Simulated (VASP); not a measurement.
**Geometry relaxation, with input and output: WTe$_{2}$ (part 1 of 3)**

The run: geometry relaxation of WTe$_{2}$ (12 atoms in the cell). Method and program: Kohn-Sham DFT of a periodic cell, LDA, VASP PAW LDA potentials, recommended (VASP 6.6.1).

The structure derives from an entry of the Crystallography Open Database. The run did not end well.

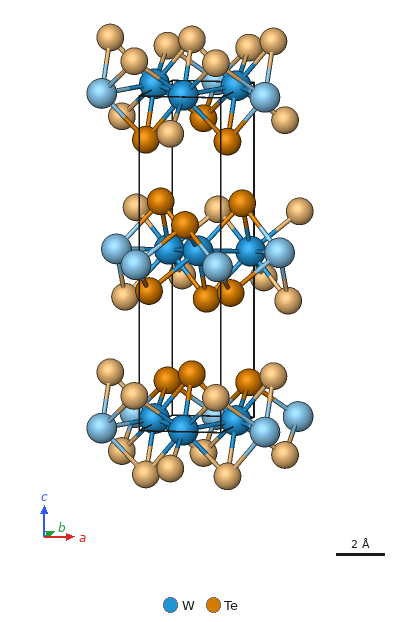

The starting structure (ball-and-stick view of the cell of the calculation, seen slightly off an axis; neighbours outside the cell are drawn fainter). Near neighbours in the crystal (not all of them lie inside the picture): W has 6 Te at 2.71 to 2.82 Å and 2 W at 2.86 Å; Te has 3 W at 2.71 to 2.82 Å.

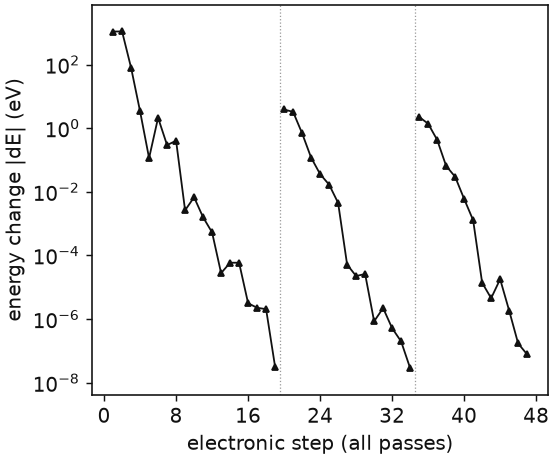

Convergence of the self-consistent field: energy change |dE| against the electronic step. Each stretch between dotted lines is the SCF of one geometry step of a relaxation. The 3 ionic steps take 13 to 19 electronic steps each. The density is held fixed in the first few steps, and dE rises again when its update begins.

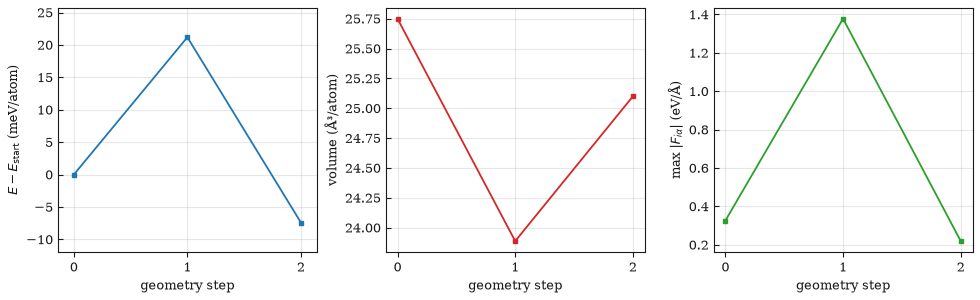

Progress of the relaxation, step by step (steps are counted from 0).

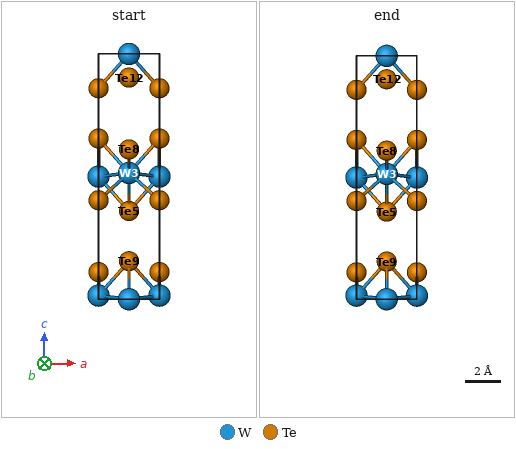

Before (left) and after (right) the relaxation, at one scale (ball-and-stick view of the cell of the calculation, along the b axis). The run was cut off at its time limit before the relaxation converged, so the last structure is only a point on the way. The energy falls by 7.4 meV per atom in 2 geometry steps. Largest force component: 0.33 eV/Å at the start, 0.22 eV/Å at the end. The largest moves relative to the cell, 0.005 Å, are those of Te9, Te10, Te11 and Te12. Largest moves by element: Te 0.005 Å, W 0.004 Å. The volume changes by −2.5 %, with a 3.496 → 3.464 Å (−0.9 %), b 6.282 → 6.229 Å (−0.8 %), c 14.070 → 13.959 Å (−0.8 %). Among the contacts that change: W1–W3 2.862 → 2.831 Å, W3–Te10 2.713 → 2.686 Å, W3–Te5 2.719 → 2.691 Å, W1–Te10 2.712 → 2.685 Å. The space group stays Pmn2_1 (No. 31). (Atoms are counted from 1 in the order of the input.)

These pictures come from the run below.

INCAR:
```
PREC     = Accurate       # precision mode
ENCUT    = 600            # plane-wave cutoff, eV
EDIFF    = 1E-7           # SCF threshold, eV
ISMEAR   = -1             # smearing method
SIGMA    = 0.05           # smearing width, eV
LREAL    = F              # projectors in reciprocal space
LASPH    = T              # aspherical terms in the spheres
NELM     = 80             # most SCF steps
ALGO     = Normal         # electronic algorithm
ISIF     = 3              # what is computed and relaxed
LWAVE    = F              # write WAVECAR
LCHARG   = F              # write CHGCAR
IBRION   = 2              # ionic algorithm
NSW      = 60             # ionic steps
EDIFFG   = -0.01          # ionic threshold
```

KPOINTS:
```
regular mesh
0
Gamma
  8 5 2
```

POSCAR:
```
Te2W
1.0
    3.4960000000      0.0000000000      0.0000000000
    0.0000000000      6.2820000000      0.0000000000
    0.0000000000      0.0000000000     14.0700000000
W Te
4 8
Direct
    0.0000000000      0.9005000000      0.5000000000
    0.5000000000      0.0995000000      0.0000000000
    0.5000000000      0.5414000000      0.5149000000
    0.0000000000      0.4586000000      0.0149000000
    0.5000000000      0.8002000000      0.3600000000
    0.0000000000      0.1998000000      0.8600000000
    0.0000000000      0.8517000000      0.1107000000
    0.5000000000      0.1483000000      0.6107000000
    0.5000000000      0.3559000000      0.1551000000
    0.0000000000      0.6441000000      0.6551000000
    0.0000000000      0.2941000000      0.4035000000
    0.5000000000      0.7059000000      0.9035000000
```

Launch command:
```bash
cat potpaw_LDA.64/W_sv/POTCAR potpaw_LDA.64/Te/POTCAR > POTCAR
mpirun -np 1 vasp_std > vasp.out
```

OSZICAR:
```
N       E                     dE             d eps       ncg     rms          rms(c)
DAV:   1     0.109111443246E+04    0.10911E+04   -0.56063E+04  4200   0.173E+03
DAV:   2    -0.796291064171E+01   -0.10991E+04   -0.10756E+04  4412   0.420E+02
DAV:   3    -0.875246305396E+02   -0.79562E+02   -0.77656E+02  4436   0.102E+02
DAV:   4    -0.909149715477E+02   -0.33903E+01   -0.33591E+01  4592   0.196E+01
DAV:   5    -0.910303128007E+02   -0.11534E+00   -0.11515E+00  5088   0.379E+00    0.391E+01
DAV:   6    -0.889054800245E+02    0.21248E+01   -0.81990E+00  4818   0.119E+01    0.165E+01
DAV:   7    -0.886113130619E+02    0.29417E+00   -0.63614E+00  4644   0.760E+00    0.613E+00
DAV:   8    -0.882065622621E+02    0.40475E+00   -0.15682E+00  4602   0.477E+00    0.352E+00
DAV:   9    -0.882091913253E+02   -0.26291E-02   -0.27841E-01  4716   0.172E+00    0.203E+00
DAV:  10    -0.882024374403E+02    0.67539E-02   -0.68229E-02  4628   0.115E+00    0.119E+00
DAV:  11    -0.882008474560E+02    0.15900E-02   -0.11091E-02  4882   0.648E-01    0.532E-01
DAV:  12    -0.882003174633E+02    0.52999E-03   -0.34247E-03  4806   0.440E-01    0.328E-01
DAV:  13    -0.882002895458E+02    0.27918E-04   -0.33871E-04  4328   0.975E-02    0.273E-01
DAV:  14    -0.882002303632E+02    0.59183E-04   -0.90760E-05  4682   0.454E-02    0.217E-01
DAV:  15    -0.882001711680E+02    0.59195E-04   -0.15281E-04  4746   0.484E-02    0.785E-02
DAV:  16    -0.882001680044E+02    0.31635E-05   -0.78947E-06  4680   0.122E-02    0.560E-02
DAV:  17    -0.882001657363E+02    0.22682E-05   -0.27656E-06  4790   0.668E-03    0.416E-02
DAV:  18    -0.882001636807E+02    0.20556E-05   -0.85380E-06  4788   0.112E-02    0.454E-03
DAV:  19    -0.882001637123E+02   -0.31616E-07   -0.42793E-07  3730   0.251E-03
   1 F= -.88200164E+02 E0= -.88189753E+02  d E =-.882002E+02
       N       E                     dE             d eps       ncg     rms          rms(c)
DAV:   1    -0.920711657170E+02   -0.38710E+01   -0.10164E+02  3842   0.617E+01    0.247E+01
DAV:   2    -0.888144738348E+02    0.32567E+01   -0.17212E+01  4044   0.209E+01    0.723E+00
DAV:   3    -0.881225222863E+02    0.69195E+00   -0.35899E+00  4322   0.669E+00    0.559E+00
DAV:   4    -0.880033242584E+02    0.11920E+00   -0.40293E-01  4008   0.271E+00    0.244E+00
DAV:   5    -0.879672082305E+02    0.36116E-01   -0.18899E-01  4392   0.184E+00    0.220E+00
DAV:   6    -0.879503880142E+02    0.16820E-01   -0.97494E-02  4536   0.108E+00    0.617E-01
DAV:   7    -0.879458923263E+02    0.44957E-02   -0.24044E-02  4330   0.735E-01    0.369E-01
DAV:   8    -0.879459439449E+02   -0.51619E-04   -0.19252E-03  4826   0.199E-01    0.211E-01
DAV:   9    -0.879459665209E+02   -0.22576E-04   -0.41023E-04  4660   0.952E-02    0.130E-01
DAV:  10    -0.879459403546E+02    0.26166E-04   -0.18114E-04  4810   0.938E-02    0.716E-02
DAV:  11    -0.879459395023E+02    0.85234E-06   -0.38566E-05  4684   0.350E-02    0.483E-02
DAV:  12    -0.879459372828E+02    0.22195E-05   -0.65042E-06  4784   0.105E-02    0.342E-02
DAV:  13    -0.879459367638E+02    0.51900E-06   -0.14239E-06  4388   0.727E-03    0.149E-02
DAV:  14    -0.879459365656E+02    0.19822E-06   -0.64059E-07  3626   0.305E-03    0.394E-03
DAV:  15    -0.879459365367E+02    0.28918E-07   -0.13913E-07  2292   0.148E-03
   2 F= -.87945937E+02 E0= -.87934700E+02  d E =0.254227E+00
       N       E                     dE             d eps       ncg     rms          rms(c)
DAV:   1    -0.902078418380E+02   -0.22619E+01   -0.46157E+01  3870   0.432E+01    0.152E+01
DAV:   2    -0.888229658326E+02    0.13849E+01   -0.10605E+01  4120   0.156E+01    0.531E+00
DAV:   3    -0.883913342912E+02    0.43163E+00   -0.32265E+00  4352   0.547E+00    0.473E+00
DAV:   4    -0.883259460000E+02    0.65388E-01   -0.23190E-01  3796   0.200E+00    0.131E+00
DAV:   5    -0.882962449109E+02    0.29701E-01   -0.12524E-01  4214   0.150E+00    0.115E+00
DAV:   6    -0.882902541753E+02    0.59907E-02   -0.27668E-02  4488   0.606E-01    0.316E-01
DAV:   7    -0.882889708465E+02    0.12833E-02   -0.63461E-03  4196   0.366E-01    0.157E-01
DAV:   8    -0.882889847165E+02   -0.13870E-04   -0.42616E-04  5004   0.883E-02    0.117E-01
DAV:   9    -0.882889801833E+02    0.45332E-05   -0.87155E-05  4716   0.332E-02    0.953E-02
DAV:  10    -0.882889622044E+02    0.17979E-04   -0.10509E-04  4302   0.519E-02    0.318E-02
DAV:  11    -0.882889603509E+02    0.18535E-05   -0.13102E-05  4378   0.246E-02    0.289E-02
DAV:  12    -0.882889601795E+02    0.17139E-06   -0.13213E-06  4616   0.490E-03    0.270E-02
DAV:  13    -0.882889601019E+02    0.77604E-07   -0.38718E-08  2390   0.906E-04
   3 F= -.88288960E+02 E0= -.88278377E+02  d E =-.887964E-01
```

Parts of OUTCAR:
```
PREC = Accurate
   ENCUT = 600
   EDIFF = 1E-7
   ISMEAR = -1
   LREAL = F
   LASPH = T
   NELM = 80
   ISIF = 3
   IBRION = 2
   NSW = 60
   EDIFFG = -0.01

 ion  position               nearest neighbor table
   1  0.000  0.901  0.500-   5 2.71   5 2.71  10 2.71   8 2.81   8 2.81  11 2.82   3 2.86   3 2.86

   2  0.500  0.099  0.000-   6 2.71   6 2.71   9 2.71   7 2.81   7 2.81  12 2.82   4 2.86   4 2.86

   3  0.500  0.541  0.515-  10 2.71  10 2.71   5 2.72   8 2.81  11 2.82  11 2.82   1 2.86   1 2.86

   4  0.000  0.459  0.015-   9 2.71   9 2.71   6 2.72   7 2.81  12 2.82  12 2.82   2 2.86   2 2.86

   5  0.500  0.800  0.360-   1 2.71   1 2.71   3 2.72  11 3.61  11 3.61  11 3.68  11 3.68
   6  0.000  0.200  0.860-   2 2.71   2 2.71   4 2.72  12 3.61  12 3.61  12 3.68  12 3.68
   7  0.000  0.852  0.111-   2 2.81   2 2.81   4 2.81  12 3.52  12 3.52   9 3.63   9 3.63   9 3.67
                             9 3.67
   8  0.500  0.148  0.611-   1 2.81   1 2.81   3 2.81  11 3.52  11 3.52  10 3.63  10 3.63  10 3.67
                            10 3.67
   9  0.500  0.356  0.155-   2 2.71   4 2.71   4 2.71   7 3.63   7 3.63   7 3.67   7 3.67
  10  0.000  0.644  0.655-   1 2.71   3 2.71   3 2.71   8 3.63   8 3.63   8 3.67   8 3.67
  11  0.000  0.294  0.404-   3 2.82   3 2.82   1 2.82   8 3.52   8 3.52   5 3.61   5 3.61   5 3.68
                             5 3.68
  12  0.500  0.706  0.904-   4 2.82   4 2.82   2 2.82   7 3.52   7 3.52   6 3.61   6 3.61   6 3.68
                             6 3.68

  LATTYP: Found a simple orthorhombic cell.
 ALAT       =     3.4960000000
 B/A-ratio  =     1.7969107551
 C/A-ratio  =     4.0245995423

  Lattice vectors:

 A1 = (   3.4960000000,   0.0000000000,   0.0000000000)
 A2 = (   0.0000000000,   6.2820000000,   0.0000000000)
 A3 = (   0.0000000000,   0.0000000000,  14.0700000000)

Analysis of symmetry for initial positions (statically):
=====================================================================
 Subroutine PRICEL returns:
 Original cell was already a primitive cell.

 Routine SETGRP: Setting up the symmetry group for a
 simple orthorhombic supercell.

 Subroutine GETGRP returns: Found  4 space group operations
 (whereof  2 operations were pure point group operations)
 out of a pool of  8 trial point group operations.

The static configuration has the point symmetry C_1h.
 The point group associated with its full space group is C_2v.

Analysis of symmetry for dynamics (positions and initial velocities):
=====================================================================
 Subroutine PRICEL returns:
 Original cell was already a primitive cell.

 Routine SETGRP: Setting up the symmetry group for a
 simple orthorhombic supercell.

 Subroutine GETGRP returns: Found  4 space group operations
 (whereof  2 operations were pure point group operations)
 out of a pool of  8 trial point group operations.

The dynamic configuration has the point symmetry C_1h.
 The point group associated with its full space group is C_2v.

 Subroutine INISYM returns: Found  4 space group operations
 (whereof  2 operations are pure point group operations),
 and found     1 'primitive' translations

----------------------------------------------------------------------------------------

                                     Primitive cell

  volume of cell :     309.0035

  direct lattice vectors                    reciprocal lattice vectors
     3.496000000  0.000000000  0.000000000     0.286041190  0.000000000  0.000000000
     0.000000000  6.282000000  0.000000000     0.000000000  0.159184973  0.000000000
     0.000000000  0.000000000 14.070000000     0.000000000  0.000000000  0.071073205

  length of vectors
     3.496000000  6.282000000 14.070000000     0.286041190  0.159184973  0.071073205

  position of ions in fractional coordinates (direct lattice)
     0.000000000  0.900500000  0.500000000
     0.500000000  0.099500000  0.000000000
     0.500000000  0.541400000  0.514900000
     0.000000000  0.458600000  0.014900000
     0.500000000  0.800200000  0.360000000
     0.000000000  0.199800000  0.860000000
     0.000000000  0.851700000  0.110700000
     0.500000000  0.148300000  0.610700000
     0.500000000  0.355900000  0.155100000
     0.000000000  0.644100000  0.655100000
     0.000000000  0.294100000  0.403500000
     0.500000000  0.705900000  0.903500000

  ion indices of the primitive-cell ions
   primitive index   ion index
                 1           1
                 2           2
                 3           3
                 4           4
                 5           5
                 6           6
                 7           7
                 8           8
                 9           9
                10          10
                11          11
                12          12

----------------------------------------------------------------------------------------

 KPOINTS: regular mesh

Automatic generation of k-mesh.
 Grid dimensions read from file:
 generate k-points for:    8    5    2

 Generating k-lattice:

  Cartesian coordinates                     Fractional coordinates (reciprocal lattice)
     0.035755149  0.000000000  0.000000000     0.125000000  0.000000000  0.000000000
     0.000000000  0.031836995  0.000000000     0.000000000  0.200000000  0.000000000
     0.000000000  0.000000000  0.035536603     0.000000000  0.000000000  0.500000000

  Length of vectors
     0.035755149  0.031836995  0.035536603

  Shift w.r.t. Gamma in fractional coordinates (k-lattice)
     0.000000000  0.000000000  0.000000000

 Subroutine IBZKPT returns following result:
 ===========================================

 Found     30 irreducible k-points:
```
